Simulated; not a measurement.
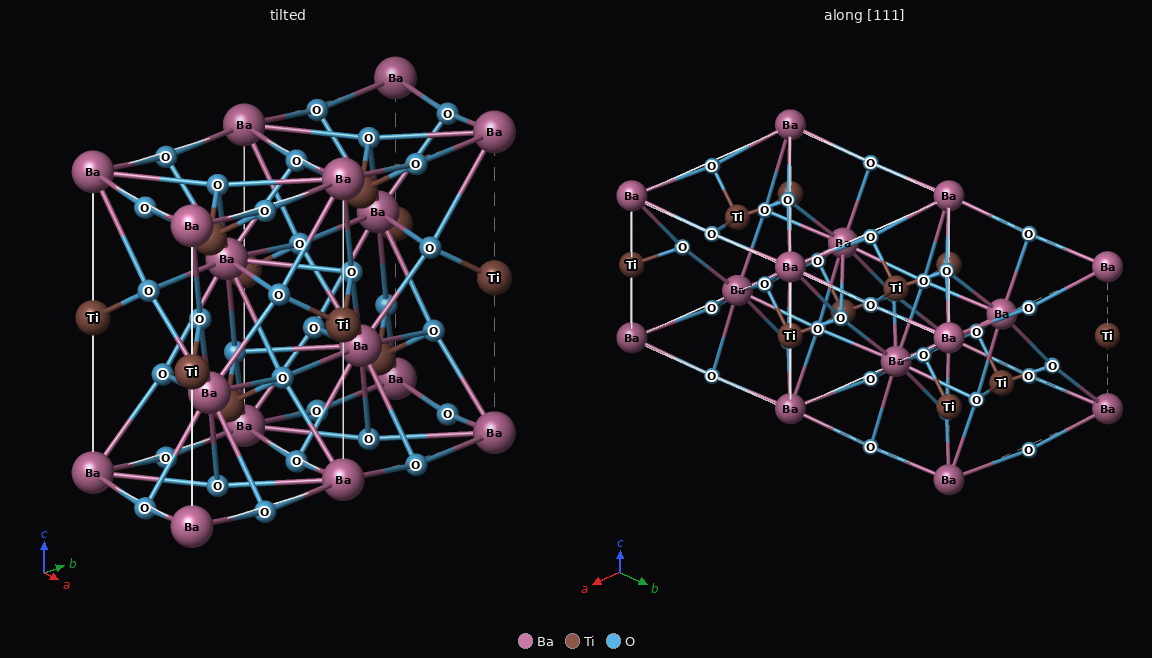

The image is a ball-and-stick drawing of a crystal, viewed slightly off an axis and along [111]. The solid box is one conventional unit cell, and 1×2×1 cells are shown.

Give a description of the structure.

The stoichiometry is BaTiO₃. The structure has R3m (No. 160) symmetry and a rhombohedral (trigonal R) lattice. In the cell are 3 Ba, 3 Ti, 9 O, which makes 3 formula units.

The model was built from a structure listed in the Materials Project. The cell was then strained or its atoms displaced on purpose. The program was used for an electronic-structure calculation on it.

At this level of theory the cell isn't at rest (stretched, at -10 GPa), so its distances can differ from those at equilibrium, the more so the softer the solid.

Time and hardware: the run behind this (5 atoms in its input, 2 SCF iterations) took 54 s of wall time on one thread of Arm Neoverse V2, with a peak memory of 0.52 GiB. The host was shared, and the program was a development build.
